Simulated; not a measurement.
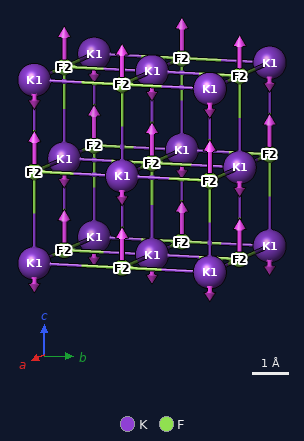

The lowest optical mode of crystalline KF relaxed at 1 GPa, space group Fm-3m (No. 225), at the zone centre. Displacements are drawn as pink arrows; their common scale and sign are arbitrary. A ball-and-stick model of the conventional cell (4 times the calculation's cell), seen slightly off an axis. Lengths and directions refer to the drawn axes.

Theory: DFT PBEsol, scalar-relativistic, plane waves, PAW. Set-up: plane-wave cutoff 420 eV; k-point mesh 8 × 8 × 8; occupations fixed; target pressure 1 GPa; no spin polarisation.

Frequencies are those without the non-analytic (LO–TO) term.

> Is this crystal at a minimum with respect to the drawn distortion?

Yes: this softest mode has a real frequency, and so have all others here. That speaks for this wave vector alone: the rest of the zone isn't judged here. This is the T₁u mode (triply degenerate; one member of the set is drawn) at 23.9 meV, the only optical level, infrared-active by symmetry. The F sublattice moves against the K sublattice, along c; it stretches short F–K bonds (2.63 Å); the kinetic energy is shared as F 67 %, K 33 %. Its infrared intensity is 7.1 (D/Å)²/amu for the set. The value is the transverse one; the longitudinal partner lies at 325 cm⁻¹.

Timing: the PBEsol phonon run behind this needed 23 s of wall time on one thread of Arm Neoverse N1, with a peak memory of 0.42 GiB. The command was `dft run input.yaml --threads 1 --pin off --max-ram 1228MiB --backend cpu --events-out ev --progress --plain --runs-dir out`. The host was shared with other jobs. The program was a development build.
